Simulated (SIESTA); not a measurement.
# Al: 7 runs along one coordinate

System: Al (1 atom in the cell).
Method: Kohn-Sham DFT of a periodic cell, PBE, PseudoDojo 0.4 standard NC, numerical atomic orbitals, no spin polarisation (SIESTA 5.4.2).

The 7 runs differ only in the geometry, by an even scaling of the cell at fixed fractional positions. The structure derives from a Materials Project entry.

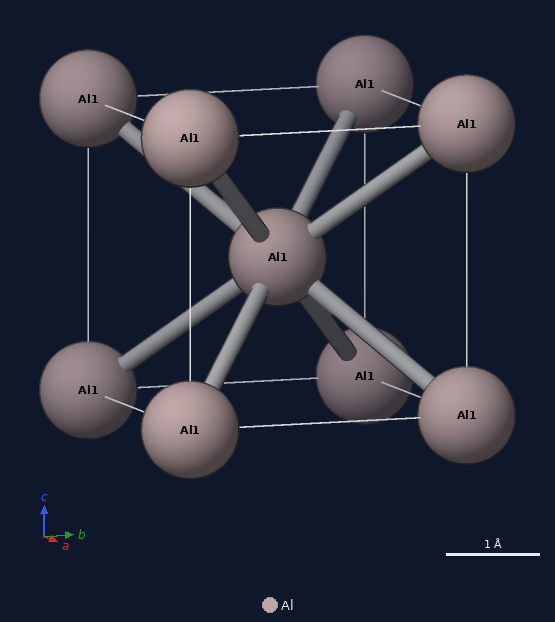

Figure 1. The structure of run 4 (ball-and-stick view of the cell 2 times as large as that of the calculation, set on its symmetry axes, seen slightly off an axis; atoms are numbered from 1 in the order of the input).

### The input of run 4
```
SystemName                      Al
SystemLabel                     Al
NumberOfSpecies                 1
NumberOfAtoms                   1
%block ChemicalSpeciesLabel
  1  13 Al
%endblock ChemicalSpeciesLabel
%include structure.fdf

%block kgrid.MonkhorstPack
   12   0   0  0.0
    0  12   0  0.0
    0   0  12  0.0
%endblock kgrid.MonkhorstPack
XC.Functional                   GGA
XC.Authors                      PBE
PAO.BasisSize                   DZP
PAO.EnergyShift                 0.002 Ry
Mesh.Cutoff                     500 Ry
OccupationFunction              FD
ElectronicTemperature           0.05 eV
MaxSCFIterations                120
SCF.MustConverge                false
SCF.Mixer.Method                Pulay
SCF.Mixer.Weight                0.25
SCF.Mixer.History               8
SCF.DM.Tolerance                5.0e-05
SCF.H.Tolerance                 1.0e-03 eV
WriteForces                     true
Charge.Mulliken                 end
Charge.Hirshfeld                end
Charge.Voronoi                  end
SaveRho                         true
SaveElectrostaticPotential      true
%block PAO.Basis
  Al 2
  n=3 0 2
    7.312 0.000
  n=3 1 2 P 1
    9.500 0.000
%endblock PAO.Basis
```

### File structure.fdf of run 4
```
LatticeConstant                 1.0 Ang
%block LatticeVectors
    -1.5912186900     1.5912186900     1.5912186900
     1.5912186900    -1.5912186900     1.5912186900
     1.5912186900     1.5912186900    -1.5912186900
%endblock LatticeVectors
AtomicCoordinatesFormat         Fractional
%block AtomicCoordinatesAndAtomicSpecies
     0.0000000000     0.0000000000     0.0000000000  1  Al
%endblock AtomicCoordinatesAndAtomicSpecies
```

Command:
```bash
siesta Al.fdf > Al.out 2>&1
```

Run 5 has the same physical settings and fractional positions; its lattice vectors (Å) are:
```
  -1.601757    1.601757    1.601757
   1.601757   -1.601757    1.601757
   1.601757    1.601757   -1.601757
```

### Results, with one run withheld

```csv
run,volume per atom (Å³),"free energy per atom, from the lowest run given (meV)",pressure (GPa)
1,15.149,54.72,10.45
2,15.471,35.97,8.24
3,15.793,21.54,6.17
4,16.116,11.06,4.30
5,16.438,?,?
6,16.760,0.60,1.03
7,17.083,0.00,−0.39
```

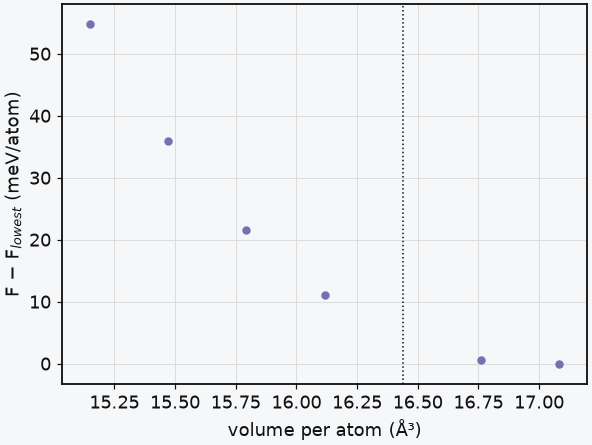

Figure 2. Free energy per atom of the runs given; the dotted line marks run 5.

Fit the runs given and predict run 5.

A cubic polynomial in V^(−2/3) (the Birch–Murnaghan form), fitted to the 6 runs given, misses them by at most 0.01 meV per atom. With x = V^(−2/3) − 0.15724 Å⁻², it reads F = 13.238 + 4504.9 x + 3.7879e+05 x² − 1.7658e+05 x³ (meV per atom). At run 5 it gives 4.19 meV per atom, and the run itself gives 4.20. The slope of the fit gives a pressure −dF/dV of 2.58 GPa there, and the run prints 2.59 GPa. The fit has its minimum at 16.989 Å³ per atom, where V d²F/dV² gives 73.3 GPa: the bulk modulus at this level, since symmetry fixes the shape and the positions.

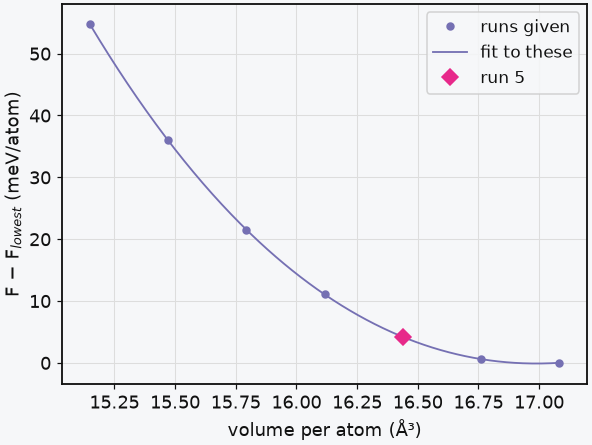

Figure 3. The fit and the withheld run.

### Some lines of the output (run 5)
```
[...]
outcell: Cell volume (Ang**3)        :     16.4380
stepf: Fermi-Dirac step function
siesta: Etot    =       -62.890490
siesta: FreeEng =       -62.894561
        iscf     Eharris(eV)        E_KS(eV)     FreeEng(eV)     dDmax    Ef(eV) dHmax(eV)
siesta: E_KS(eV) =              -62.8918
siesta: E_KS - E_eggbox =       -62.8918
siesta: Etot    =       -62.891789
siesta: FreeEng =       -62.895767
siesta:         Fermi =      -5.991460
siesta: Cell volume =         16.438030 Ang**3
    Orbital volume contribution        =           1.937337 eV
```

Notes: With a small basis of atomic orbitals these values can differ much from converged plane-wave results.

Timing: 7 timed runs behind this (PBE single point) took 34 to 39 s of wall time each (median 36 s), on one thread of Arm Neoverse V1. The hosts were shared with other jobs, which can slow a run.
